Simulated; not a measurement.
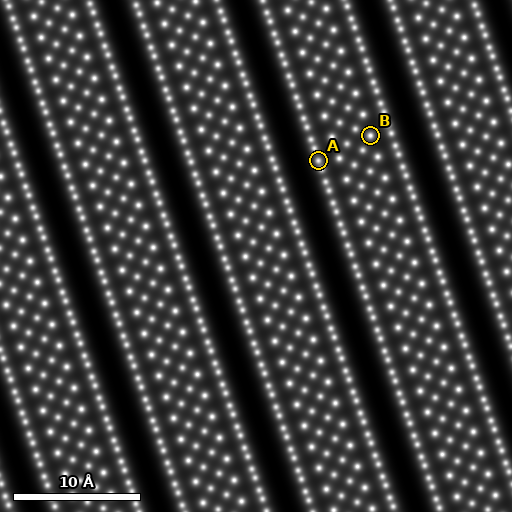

Projected-potential map of ZrSe3 (P2_1/m, No. 11) along [210]. Computed as the sum of neutral-atom potentials (tabulated electron scattering factors, B = 0.3 Å²) projected along the beam and smoothed by 0.25 Å; brighter is more positive. Model: the geometry relaxed with DFT, PAW plane waves, r2scan.

```yaml
crystal:
  lattice:
    - [5.49886, 0.00000, 0.00000]
    - [0.00000, 3.78065, 0.00000]
    - [-1.29028, 0.00000, 9.65226]
  atoms:
    - { symbol: Se, position: [0.88567, 0.75000, 0.17752] }
    - { symbol: Se, position: [0.11433, 0.25000, 0.82248] }
    - { symbol: Se, position: [0.46016, 0.75000, 0.17981] }
    - { symbol: Se, position: [0.53984, 0.25000, 0.82019] }
    - { symbol: Zr, position: [0.71429, 0.25000, 0.34760] }
    - { symbol: Zr, position: [0.28571, 0.75000, 0.65240] }
    - { symbol: Se, position: [0.76264, 0.75000, 0.55291] }
    - { symbol: Se, position: [0.23736, 0.25000, 0.44709] }
```

**Assign the marked columns.**

A: Se (1 Se per 11.63 Å along the beam; about 90 % of the brightest peak). B: Zr (1 Zr per 11.63 Å along the beam; the brightest kind). Brightness is counted from the darkest point of the image.

The run behind this (8 atoms in its input) needed 3.9 min of wall time on 2 threads of Arm Neoverse V1, with a peak memory of 1.1 GiB. Launch command: `dft run input.yaml --threads 2 --pin off --max-ram 3584MiB --backend cpu --events-out ev --progress --plain --runs-dir out`. The host was shared, so the time is rough. The program was a development build.
